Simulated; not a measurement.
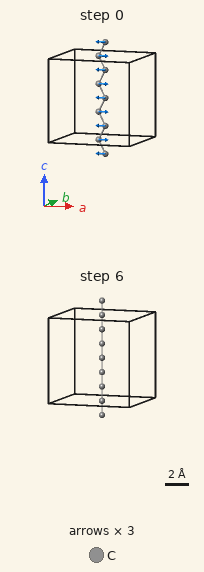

The structure of a wire of composition C before (top) and after (bottom) a relaxation, at one scale. The blue arrows give the displacements (the part carried along by the change of the cell is left out), magnified 3 times.

A ball-and-stick model of the 3 repeat of the cell, with the vacuum cut short, seen slightly off an axis.

Case: zigzag chain of atoms.

Method: DFT PBE, scalar-relativistic, plane waves, PAW.

Input file:
```yaml
crystal:
  lattice:
    - [9.6, 0.0, 0.0]
    - [0.0, 9.3, 0.0]
    - [0.0, 0.0, 2.5053194495]
  atoms:
    - { symbol: C, position: [0.467378653, 0.5, 0.0], spin: 0.5 }
    - { symbol: C, position: [0.532621347, 0.5, 0.5], spin: 0.5 }
basis:
  ecutwfc: 420
kpoints:
  mp_grid: { grid: [1, 1, 26] }
hamiltonian:
  xc: pbe
scf:
  occupations: { method: gaussian, width: 0.05 }
output:
  forces: true
  stress: true
  eigenvalues: true
  populations: true
  write_density: true
  write_potential: true
  elf: true
  volumetric_format: npy
magnetization:
  spin_polarized: true
relax:
  adjacent_minimum: "off"
  f_tol: 0.01
  max_steps: 45
  cell: { fix: [a, b, alpha, beta, gamma], stress_tol: 0.03 }
```

Launched with:
```bash
dft run input.yaml --threads 2 --pin off --max-ram 5120MiB --backend cpu --events-out ev --progress --plain --runs-dir out
```

Q: What changed between the two?

A: After 5 accepted moves (6 points after the start) the energy has fallen by 1.377 eV per cell of the calculation. Largest force component: 5.5 eV/Å at the start, under 0.0001 eV/Å at the end. The SCF was repeated once at an unchanged geometry on a basis and grid sized afresh for the cell, which shifted the energy by 1.5 meV per cell of the calculation at most. The largest moves relative to the structure's centre, 0.31 Å, are those of C1 and C2. Along the periodic axis the drawn cell goes c 7.516 → 7.696 Å (+2.4 %). Near-neighbour distances that change, for instance: C1–C2 1.401 → 1.283 Å. Bond angles that change, for instance: C2–C1–C2 126.9° → 180.0°. The program noted that the starting moments weren't kept. The run may lie on a higher electronic state than the lowest, so the end point isn't shown to be the ground-state structure. The run took 13 s on 2 threads of Intel(R) Xeon(R) 6975P-C (Granite Rapids), on a shared host, peak memory 0.49 GiB.

Limits of the set-up: the k-point mesh may be coarse for a cell with partly filled bands.
